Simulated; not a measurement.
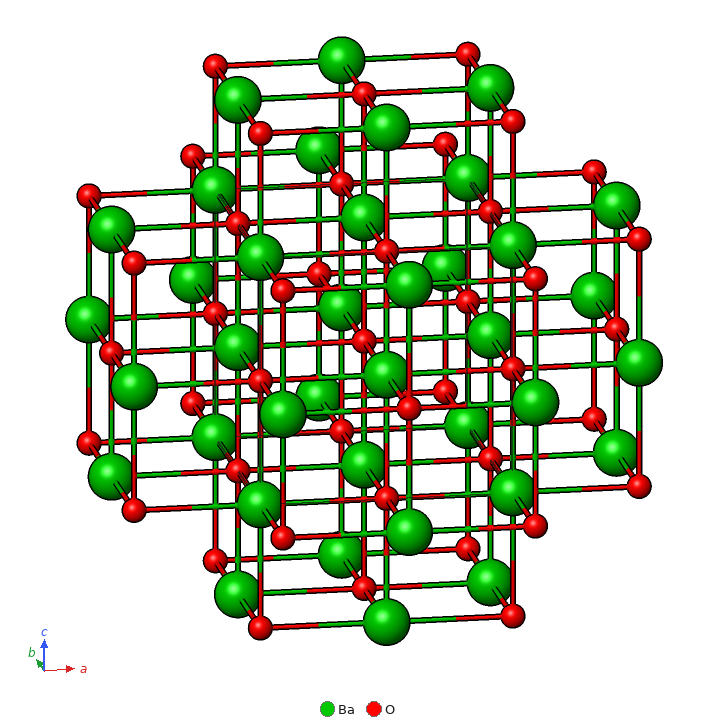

This ball-and-stick model is shown slightly off an axis. Thin lines show the conventional unit cell, with boundary atoms drawn in all their periodic places. Periodic images bonded to atoms of the box are shown as well. Cell: a = 5.389 Å, b = 5.389 Å, c = 5.389 Å, α = 90.00°, β = 90.00°, γ = 90.00°.

- Formula: BaO.
- It takes space group Fm-3m (No. 225) on a face-centred cubic lattice.
- It belongs to the family called rock salt (NaCl type).
- The cell comprises 4 formula units: 4 Ba, 4 O.
- The coordination shell of Ba holds six O in an octahedral arrangement at about 2.7 Å. O is coordinated by six Ba in an octahedral arrangement at about 2.7 Å.
- The bonds build a three-dimensional framework.

It goes back to a structure as deposited in the Crystallography Open Database. The cell was then strained or its atoms displaced on purpose. The program was used for an electronic-structure calculation on it.

At this level of theory the cell isn't at rest (compressed, at 9 GPa), so its distances can differ from those at equilibrium, the more so the softer the solid.

A run of the calculation behind this (2 atoms in its input) took 3.2 s (wall time) on one thread of Intel Xeon Platinum 8488C (Sapphire Rapids), with a peak memory of 0.4 GiB. The host was shared, and the program was a development build.
